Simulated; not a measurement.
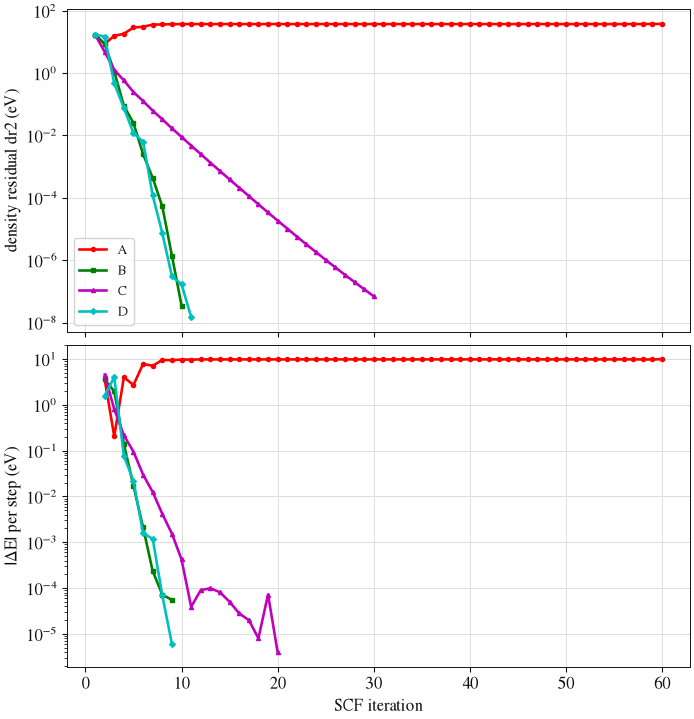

Several SCF runs on one cell, each with SCF settings of its own.
System: Na3PaF8 (I4/mmm, 12 atoms in the cell).
Method: DFT, r2SCAN, PAW, plane waves, scalar-relativistic; cutoff 500 eV, 3×3×4 k-mesh, Fermi–Dirac smearing of 0.03 eV.
Iteration limit: 60.

A: linear mixing, beta 0.5, no preconditioner
B: MSR1 mixing, preconditioner none
C: linear mixing, beta 0.7, Kerker
D: Anderson, beta 1.0, backtracking line search

How did each run end?

Run B converged in 10 iterations. Run D converged in 11 iterations. Run C converged in 30 iterations. Run A stopped unconverged after 60 (a two-step oscillation).

The converged runs agree in energy within 1 meV per atom.

Timing: 4 timed runs behind this (inputs of 12 atoms; 1 unconverged or failed) lasted 30 s to 2.7 min of wall time each, on 2 threads (processor not recorded). The program was a development build.
